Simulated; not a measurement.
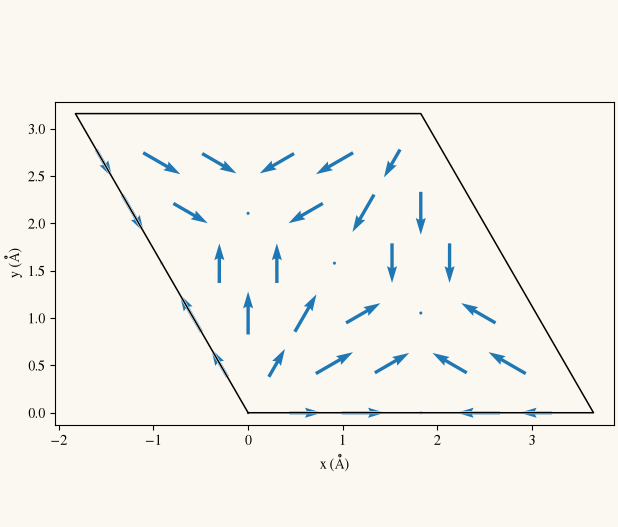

A bilayer of two ZrS₂ sheets (1T type), the upper one turned by 180 degrees about the normal (6 atoms in the cell). The upper layer of a bilayer is slid over the lower one; relaxed at each slide: the heights of all atoms; the origin of the map has S4 above S3. Places are given modulo a cell vector. The map is drawn in real space over the plane of the slide. The grid has 6 × 6 points; 7 points were computed and 29 follow by symmetry. Computed with DFT PBE+D3(BJ), scalar-relativistic, plane waves, PAW. Settings: cutoff 420 eV, k-mesh 9×9×1, gaussian smearing 0.05 eV, no spin polarisation.

The picture shows arrows along the force (downhill), their lengths compressed, the outline of one cell of the plane.

**The arrows alone are given. Where are the wells?**

The arrows converge at (2/6, 4/6) of the cell vectors; (4/6, 2/6) of the cell vectors (read from the interpolated surface).

The energy map of the same scan:

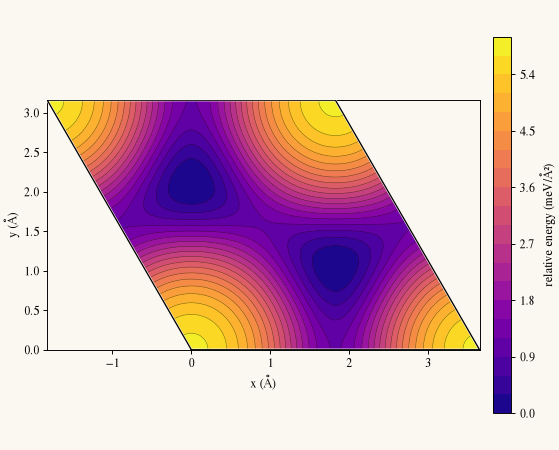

Energies are in meV/Å², from the lowest grid point; between grid points the surface is interpolated.

PAW datasets: the set soft_1.

Run time: a run of the calculation behind this (6 atoms in its input) took 13 min on one thread of Arm Neoverse V1. Command: `dft run input.yaml --threads 1 --pin off --max-ram 3072MiB --backend cpu --events-out ev --progress --plain --runs-dir out`. The host was shared, so the time is rough. The program was a development build.
